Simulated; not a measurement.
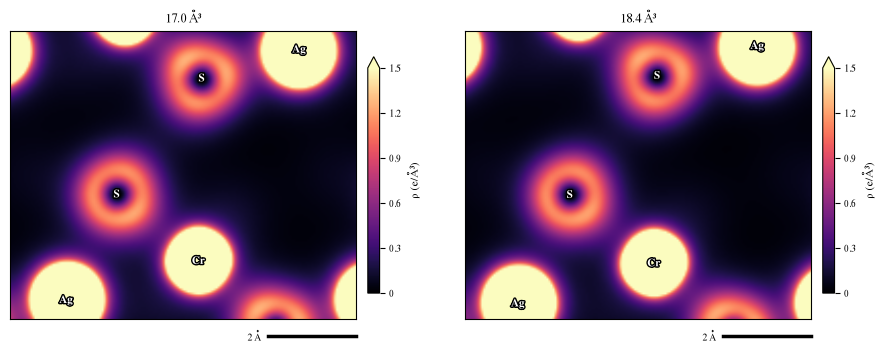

CrAgS2. The valence pseudo-density of cells scaled evenly to different volumes (given per atom above each panel), on the (101̄) plane of each (indices in the axes of the cell below), at one length scale and on one colour scale.

Spin-polarised.

All numbers below come from an electronic-structure code, Kohn-Sham DFT of a periodic cell, LDA, built-in PAW.

The density is the valence pseudo-density of a PAW calculation; it isn't the true density close to the nuclei.

The largest cell:

```cif
data_structure
_symmetry_space_group_name_H-M 'P 1'
_symmetry_Int_Tables_number 1
_cell_length_a 3.5206
_cell_length_b 7.1665
_cell_length_c 3.5206
_cell_angle_alpha 104.219
_cell_angle_beta 60.000
_cell_angle_gamma 104.219
_cell_volume 73.77
loop_
_atom_site_label
_atom_site_type_symbol
_atom_site_fract_x
_atom_site_fract_y
_atom_site_fract_z
_atom_site_occupancy
Ag1 Ag 0.84400 0.53200 0.84400 1
Cr1 Cr 0.00000 0.00000 0.00000 1
S1 S 0.26590 0.79770 0.26590 1
S2 S 0.72870 0.18610 0.72870 1
```

| volume (Å³/atom) | Ag–S contact in the plane (Å) | ρ at its midpoint (e/Å³) | pressure (GPa) | largest moment (μB) | 
| --- | --- | --- | --- | --- |
| 16.99 | 2.313 | 0.630 | −1.6 | 2.54 | 
| 18.08 | 2.361 | ? | ? | ? | 
| 18.44 | 2.377 | 0.559 | −8.5 | 2.66 | 

What values belong in the row with question marks?

Over the known rows ln ρ falls by 1.87 per Å of Ag–S distance (the line through the two), which gives 0.576 e/Å³ at 2.361 Å; the calculation gives 0.577 e/Å³. For the pressure, a straight line in volume between the neighbouring rows gives −6.8 GPa; the calculation gives −7.1, lower because pressure rises ever faster on compression. For the largest moment, a straight line in volume between the neighbouring rows gives 2.63 μB; the calculation gives 2.63.

Cost: 3 timed runs behind this (LDA single point; inputs of 4 atoms) took 31 to 38 s of wall time each, on one thread of Intel Xeon at 2.3 GHz. Launch command: `dft run input.yaml --threads 1 --pin off --max-ram 3584MiB --backend cpu --events-out ev --progress --plain --runs-dir out`. The hosts were shared, and the program was a development build.
